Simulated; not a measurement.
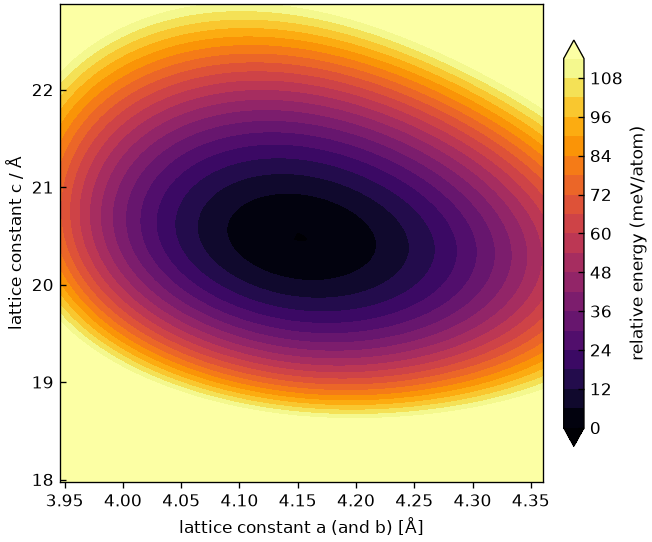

Energy landscape of InGaAs2 (R3m, No. 160; 4 atoms in the cell). The energy is mapped over the lattice constants a and c of the conventional cell. First axis: lattice constant a (and b). Second axis: lattice constant c. Nothing is relaxed (fractional coordinates fixed). The scan uses a 5 × 5 grid. Points are written as (first, second). Energies are in meV/atom, from the lowest grid point. 9 points of the grid have a gap on the k-mesh. Computed with an electronic-structure code, DFT PBEsol, scalar-relativistic, plane waves, PAW. Settings: cutoff 420 eV, k-mesh 12×12×12, gaussian smearing 0.15 eV, no spin polarisation.

In the figure: filled contours, one colour for all values above the top of the scale. Between grid points the surface is interpolated. 

**What does the map say about the system?**

The lowest grid point is at (4.153 Å, 20.43 Å). It is the only kind of minimum in the scanned range. The highest grid point, (3.946 Å, 17.97 Å), lies 393 meV/atom above the lowest. Round the minimum the valley is somewhat tilted: raising lattice constant a (and b) shifts the best value of lattice constant c downwards (coupling k₁₂/√(k₁₁k₂₂) about 0.2).

Time for the 25 points that were run: 29 min on 2 threads of Arm Neoverse N1 (shared host).

PAW datasets: the set soft_1.
